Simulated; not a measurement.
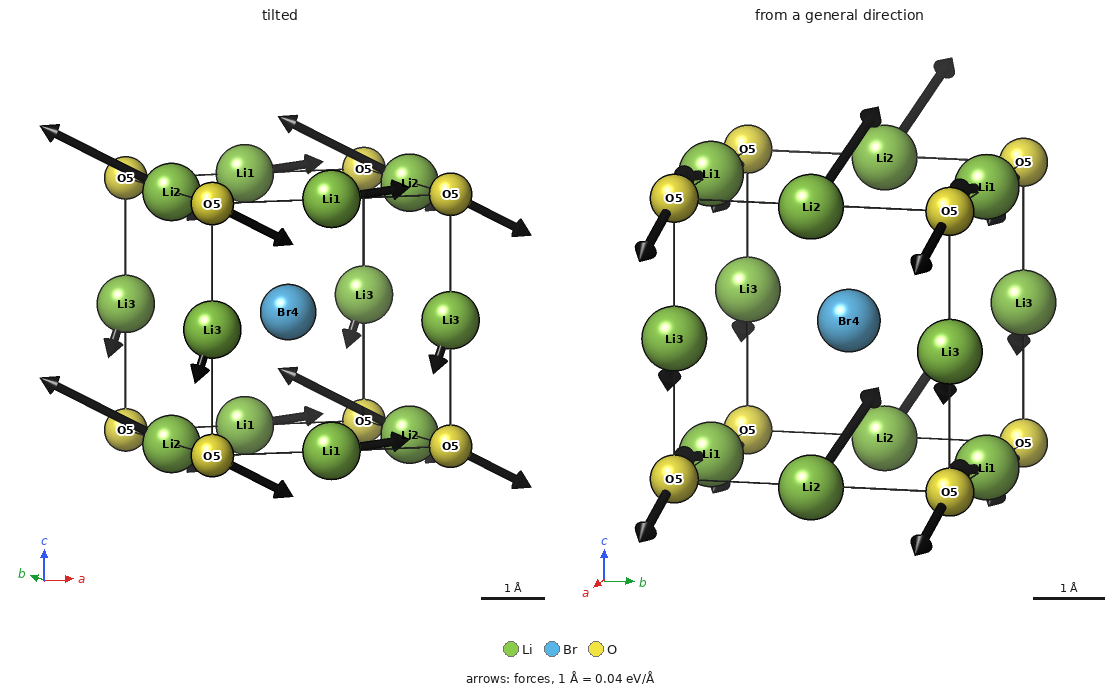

A spheres-only rendering, viewed slightly off an axis and from a general direction. The simulation cell is outlined; an atom on or near a face, edge or corner is repeated at each equivalent position. The arrows are the computed forces on the atoms.

System: Li₃BrO. Results below were computed with DFT PBEsol, scalar-relativistic, plane waves, PAW; the settings were a plane-wave cutoff of 420 eV, a 6×6×6 mesh of k-points, Gaussian smearing of 0.02 eV, no spin polarisation.

Would an optimiser stop at this geometry?

No. The atoms still feel forces of up to about 0.079 eV/Å, above a usual threshold of 0.01 to 0.03 eV/Å.

Where does the largest force act?

Li2, about 0.079 eV/Å.

It goes back to a structure as deposited in the Crystallography Open Database. The cell was then strained or its atoms displaced on purpose. The program was used for an electronic-structure calculation on it.

Timing: the PBEsol single point behind this (5 atoms in its input) took 20 s (wall time) on one thread (processor not recorded). Command: `dft run input.yaml --threads 1 --pin off --max-ram 1331MiB --backend cpu --events-out ev --progress --plain --runs-dir out`. The program was a development build.
